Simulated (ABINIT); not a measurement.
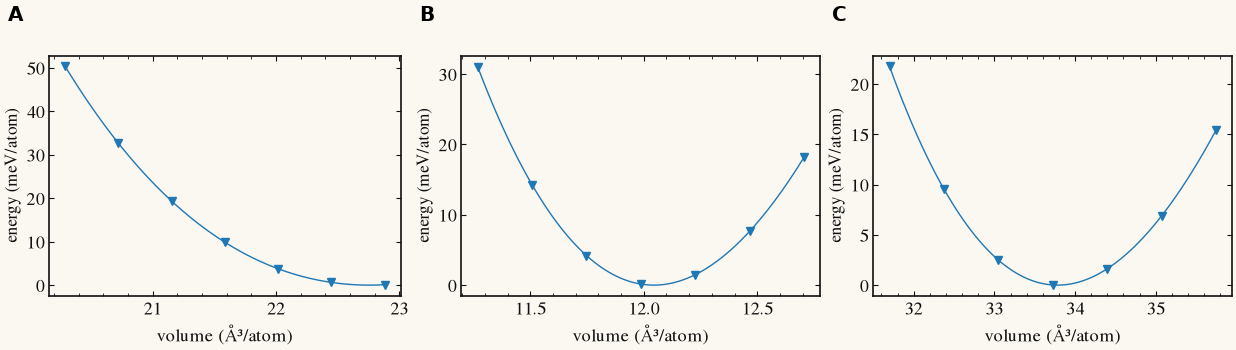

Each panel shows the energy against volume for one of these solids: BiTe, R-3m (No. 166); Cd, P6_3/mmc (No. 194); LaGaO₃, Pm-3m (No. 221).

Method: plane-wave DFT, no spin polarisation; energies at scaled volumes of the given cell, shape and fractions fixed, counted from the fit's minimum, third-order Birch-Murnaghan fit (ABINIT 10.8.3). Level: PBE.

### Which panel belongs to which solid?

A is Cd (energy from 0.09 meV/atom to 50.30 meV/atom, V0 22.76 Å³/atom, B0 46.4 GPa); B is LaGaO₃ (energy from 0.15 meV/atom to 31.05 meV/atom, V0 12.04 Å³/atom, B0 176 GPa); C is BiTe (energy from 0.02 meV/atom to 21.74 meV/atom, V0 33.78 Å³/atom, B0 48.1 GPa).

For BiTe, limits of the calculation: pressures at fixed basis lie under the slope of the energies; spin-orbit coupling left out, heavy elements; the atomic fractions, and in a volume scan the shape, are frozen while scaling, which makes layered, chain and framework solids too stiff.

For Cd, limits of the calculation: pressures at fixed basis lie under the slope of the energies; the atomic fractions, and in a volume scan the shape, are frozen while scaling, which makes layered, chain and framework solids too stiff.

For LaGaO₃, limits of the calculation: pressures at fixed basis lie under the slope of the energies.

Cost: 3 timed runs behind this (PBE equation of state; inputs of 2 to 5 atoms) took 3.2 to 6 min of wall time each, on one thread of various Arm Neoverse and Intel Xeon processors. Launch command: `abinit run.abi > log 2>&1`. The hosts were shared, so the times are rough.
